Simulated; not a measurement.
## Energy of HfS2 along a strain of the cell

System: HfS2 (slab, 3 atoms in the cell).
Method: DFT PBE+D3(BJ), scalar-relativistic, plane waves, PAW, PAW set soft_1, no spin polarisation.

The 7 runs differ only in the geometry, by a strain of the cell at fixed fractional positions. Against run 4, the strain is εxx = η and εyy = η. The structure derives from a Materials Project entry.

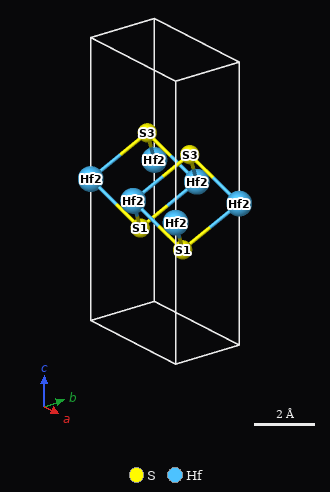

Figure 1. The structure of run 4 (ball-and-stick view of the 2 × 1 repeat of the cell, with the vacuum cut short, seen slightly off an axis; atoms are numbered from 1 in the order of the input). An atom can appear more than once, as a periodic image.

### Input of run 4
```yaml
crystal:
  lattice:
    - [3.618, 0.0, 0.0]
    - [-1.809, 3.1332799109, 0.0]
    - [0.0, 0.0, 31.8247012176]
  atoms:
    - { symbol: S, position: [0.6666666667, 0.3333333333, 0.4554591262] }
    - { symbol: Hf, position: [0.0, 0.0, 0.5] }
    - { symbol: S, position: [0.3333333333, 0.6666666667, 0.5445408738] }
  periodic: [true, true, false]
basis:
  ecutwfc: 420
kpoints:
  mp_grid: { grid: [9, 9, 1] }
hamiltonian:
  xc: pbe
  pseudopotentials: { kind: paw, paw: { folder: soft_1 } }
  dispersion: d3bj
scf:
  occupations: { method: gaussian, width: 0.02 }
output:
  forces: true
  stress: true
  eigenvalues: true
```

Command:
```bash
dft run input.yaml --threads 1 --pin off --max-ram 3072MiB --backend cpu --events-out ev --progress --plain --runs-dir out
```

Run 5 differs from it as follows:
```diff
-    - [3.618, 0.0, 0.0]
-    - [-1.809, 3.1332799109, 0.0]
+    - [3.691, 0.0, 0.0]
+    - [-1.8455, 3.1964997654, 0.0]
```

### Results, with one run withheld

| run | strain parameter η (%) | free energy per atom, from the lowest run given (meV) | gap on the mesh (eV) |
| --- | --- | --- | --- |
| 1 | −5.9978 | 177.10 | 0.73 |
| 2 | −3.9801 | 82.28 | 0.97 |
| 3 | −1.9900 | 25.19 | 1.17 |
| 4 | 0.0000 | 0.00 | 1.34 |
| 5 | 2.0177 | ? | ? |
| 6 | 4.0077 | 30.89 | 1.59 |
| 7 | 5.9978 | 80.19 | 1.68 |

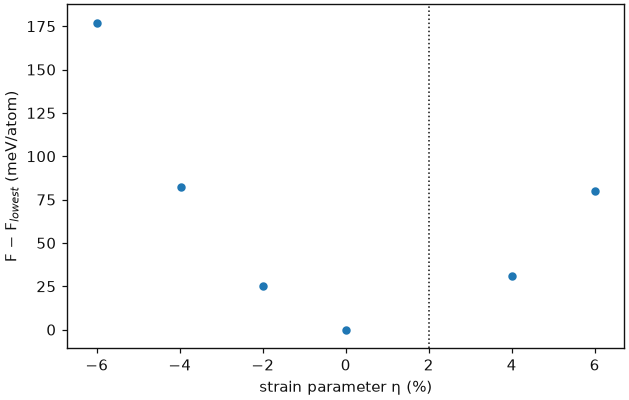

Figure 2. Free energy per atom of the runs given; the dotted line marks run 5.

Fit the runs given and predict run 5.

A cubic polynomial in the coordinate, fitted to the 6 runs given, misses them by at most 0.21 meV per atom. With x = η + 0.3271, it reads F = 1.9362 − 7.6727 x + 3.6545 x² − 0.077047 x³ (meV per atom). At run 5 it gives 3.04 meV per atom, and the run itself gives 3.08. The fit has its minimum at η = 0.7600 %. The gap on the mesh goes, without turning, from 0.73 eV in run 1 to 1.68 eV in run 7; run 5 has 1.48 eV. These are gaps of this functional on this mesh, which can miss the band edges; they aren't the measured gap.

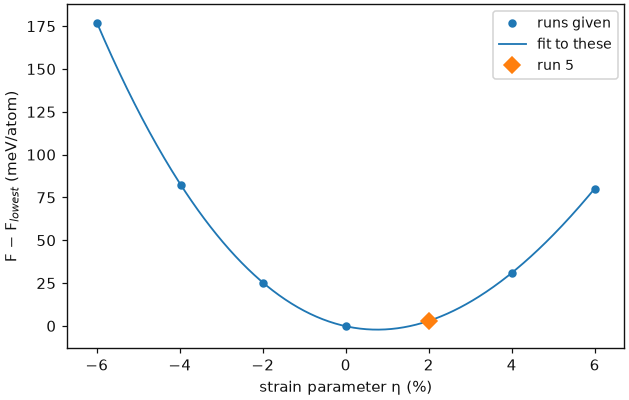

Figure 3. The fit and the withheld run.

### Output, shortened to warnings, some set-up lines, iterations and results (run 5)
```
Basis set: ecut = 420 eV, 7379 PW (Γ), exchange–correlation on 50×50×432 points (8 copies of the dense FFT grid, shifted against one another)
Symmetry: 12 space group operations
k-points: 12 of 81
Initial density: superposition of atomic densities (neutral atoms: chi_scale 0, normalization atom)
[...]
SCF iter   1: F=—  HF=-17532.661844 eV  |F-HF|=—  |Δ(HF+E_count)|=         —  Δρ=2.29e-2  dr2=3.30e0  ethr=3.10e-3  ⟨swp⟩=15.8  Hψ=2332  notcnv=0
SCF iter   2: F=—  HF=-17531.772196 eV  |F-HF|=—  |Δ(HF+E_count)|=   8.90e-1  Δρ=9.29e-3  dr2=4.14e-1  ethr=3.10e-3  ⟨swp⟩=4.1  Hψ=752  notcnv=0
SCF iter   3: F=—  HF=-17531.703962 eV  |F-HF|=—  |Δ(HF+E_count)|=   6.82e-2  Δρ=4.79e-3  dr2=8.57e-2  ethr=1.09e-3  ⟨swp⟩=4.2  Hψ=714  notcnv=0
SCF iter   4: F=—  HF=-17531.698538 eV  |F-HF|=—  |Δ(HF+E_count)|=   5.42e-3  Δρ=2.25e-3  dr2=1.43e-2  ethr=2.26e-4  ⟨swp⟩=3.7  Hψ=647  notcnv=0
SCF iter   5: F=—  HF=-17531.699690 eV  |F-HF|=—  |Δ(HF+E_count)|=   1.15e-3  Δρ=5.54e-4  dr2=1.01e-3  ethr=3.75e-5  ⟨swp⟩=3.6  Hψ=600  notcnv=0
SCF iter   6: F=—  HF=-17531.699734 eV  |F-HF|=—  |Δ(HF+E_count)|=   4.44e-5  Δρ=1.25e-4  dr2=4.56e-5  ethr=2.65e-6  ⟨swp⟩=2.9  Hψ=612  notcnv=0
SCF iter   7: F=—  HF=-17531.699797 eV  |F-HF|=—  |Δ(HF+E_count)|=   6.21e-5  Δρ=2.27e-5  dr2=1.58e-6  ethr=1.20e-7  ⟨swp⟩=3.4  Hψ=688  notcnv=0
SCF iter   8: F=—  HF=-17531.699797 eV  |F-HF|=—  |Δ(HF+E_count)|=   2.38e-7  Δρ=7.67e-6  dr2=1.88e-7  ethr=4.16e-9  ⟨swp⟩=3.1  Hψ=629  notcnv=0
SCF iter   9: F=-17531.699797 eV  HF=-17531.699797 eV  |F-HF|=1.22e-8  |Δ(HF+E_count)|=   1.41e-7  Δρ=1.91e-6  dr2=1.93e-8  ethr=2.63e-10  ⟨swp⟩=11.8  Hψ=1773  notcnv=0
SCF 1 converged in 9 iterations: F = -17531.699797 eV  dr2 = 1.93e-8
SCF converged after 9 iterations
Free energy (F): -17531.699797 eV
Harris-Foulkes:  -17531.699797 eV  (|F-HF|=1.22e-8)
Internal energy: -17531.699797 eV  (E = F + TS)
E sigma→0 (E₀):  -17531.699797 eV
Fermi energy:    -5.745762 eV
--- Per-component energies (eV) ---
  E_band       = -793.179123
  E_kinetic    = 614.519095
  E_local      = -83850.725127  (includes V_loc(G=0)·N_el)
  E_nonlocal   = 129.842793
  E_hartree    = 41405.022214
  E_xc         = -443.270971
  E_vxc        = -418.685001  (∫ρ·V_xc dr)
  E_paw        = -8914.480067  (= ΣΔE_a)
  E_vpaw       = -78.160885  (= ΣTr[D̂ρ^β])
  E_aug_tail   = 0.000077  (compensation charges beyond the density's cutoff)
  E_ewald      = 33528.052891
  E_disp       = -0.660701  (pairwise vdW)
  E_smearing   = -0.000000  (= −TS)
  E_closure    = 0.000000  (closes the sum)
  Σ components = -17531.699797   (vs F -17531.699797, Δ=0.00e0)
--- Forces (eV/Å), atoms counted from 1 ---
  atom   1  S      0.00000000     0.00000000    -0.05436715
  atom   2  Hf     0.00000000    -0.00000000     0.00000000
  atom   3  S      0.00000000     0.00000000     0.05436715
  max |Σ_I F_I| component: 1.39e-17 eV/Å
--- 2D stress c σ (N/m, compression-positive) ---
       -1.677199       0.000000       0.000000
        0.000000      -1.677199       0.000000
        0.000000       0.000000       0.000000
  P = ½ c Tr σ = -1.6772 N/m
```

Notes: Spin–orbit coupling is left out, which matters for Hf.

Cost: 7 timed runs behind this (PBE+D3(BJ) single point; inputs of 3 atoms) took 4.3 to 7 s of wall time each (median 4.9 s), on one thread of Intel Xeon 6975P-C (Granite Rapids). The hosts were shared, and the program was a development build.
